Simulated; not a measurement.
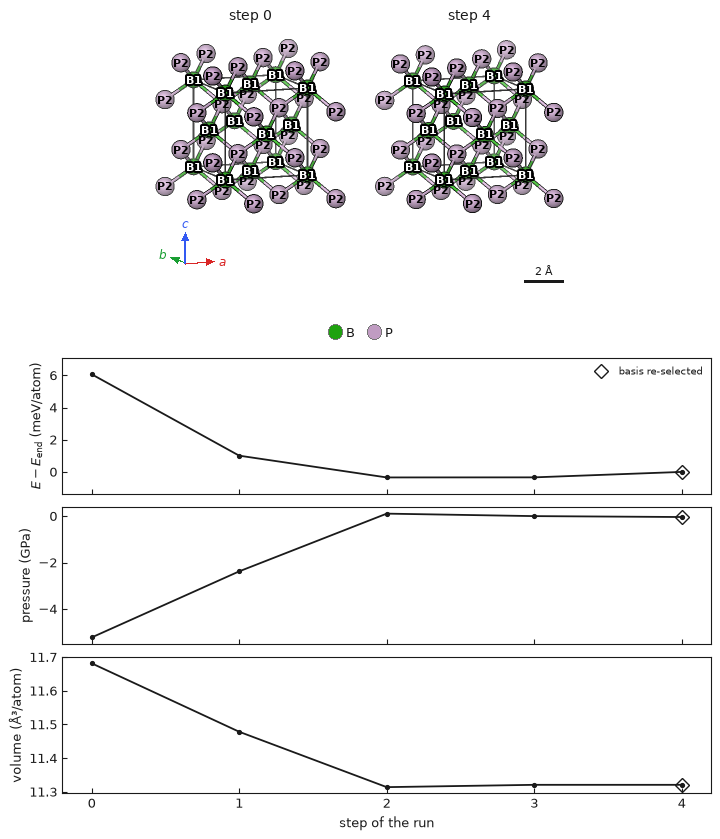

First and last geometry of a relaxation of crystalline BP (set up in F-43m), with the history of the run. The picture is a ball-and-stick view of the conventional cell (4 times the calculation's cell), seen slightly off an axis. Lengths and directions refer to the drawn axes.

Theory: DFT LDA, scalar-relativistic, plane waves, PAW. (plane-wave cutoff 420 eV; k-point mesh 10 × 10 × 10; occupations gaussian; smearing width 0.02 eV; no spin polarisation; cell and atoms relaxed; force threshold 0.005 eV/Å; at most 80 steps)

### What do the curves and the structures tell?

It converged. Over 3 accepted moves (4 points after the start) the energy falls by 6.1 meV per atom. All forces vanish by symmetry, so only the cell relaxes. Pressure: −5.23 GPa at the start and −0.04 GPa at the end. At 1 point the geometry stayed and the basis and grid were re-selected for the new cell (energy shift of 0.3 meV per atom at most each time). The atoms keep their places relative to the cell (all moves are under 0.005 Å). Cell: a = b = c 4.538 → 4.491 Å (−1.0 %). Volume −3.1 %. Near-neighbour distances that change, for instance: B1–P2 1.965 → 1.945 Å. The space group stays F-43m (No. 216).

Timing: a run of the LDA cell relaxation behind this (2 atoms in its input) took 25 s (wall time) on one thread of Intel Xeon at 2.5 GHz (Skylake/Cascade Lake), with a peak memory of 0.3 GiB. Launch command: `dft run input.yaml --threads 1 --pin off --max-ram 3072MiB --backend cpu --events-out ev --progress --plain --runs-dir out`. The host was shared, and the program was a development build.
